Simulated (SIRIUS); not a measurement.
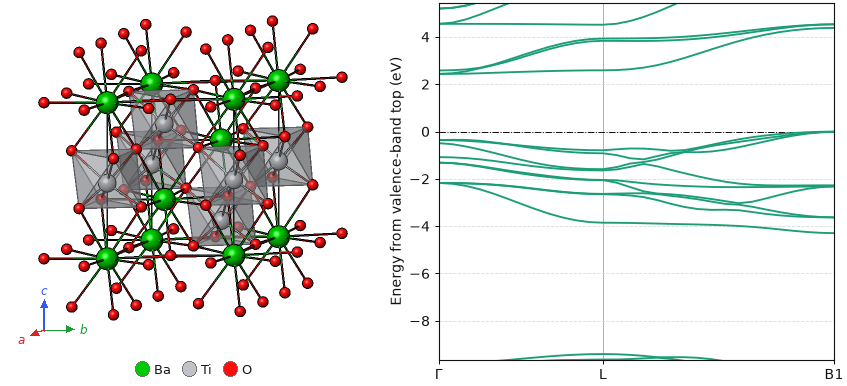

Band structure, beside the structure. Energies are counted from the top of the valence band.

Structure: BaTiO3, space group R3m, 5 atoms in the primitive cell; a = 5.655 Å, c = 6.955 Å (hexagonal axes).

Computed with SIRIUS 7.12.0: PBE, all-electron FP-LAPW, no spin polarisation, no spin-orbit coupling, 5×5×5 k mesh.

### Is there a gap? Give its size, its kind and where the band edges lie.

A semiconductor. The gap along this path is 2.44 eV and indirect, from the valence-band top at B1 to the conduction-band bottom at Γ; the smallest direct gap is 2.79 eV, between Γ and L.

### What are the direct gaps at Γ, B1 and L?

The direct gaps are 2.80 eV at Γ, 4.38 eV at B1 and 3.38 eV at L.

LDA, GGA and most meta-GGA functionals understate gaps. In reduced coordinates of the cell that was run, L is (0.5, 0, 0) and B1 is (0.5, 0.497, −0.497).

Run time: the PBE band structure behind this (5 atoms in its input) took 13 min of wall time on 2 threads of Arm Neoverse V1. The host was shared with other jobs, which can slow a run.
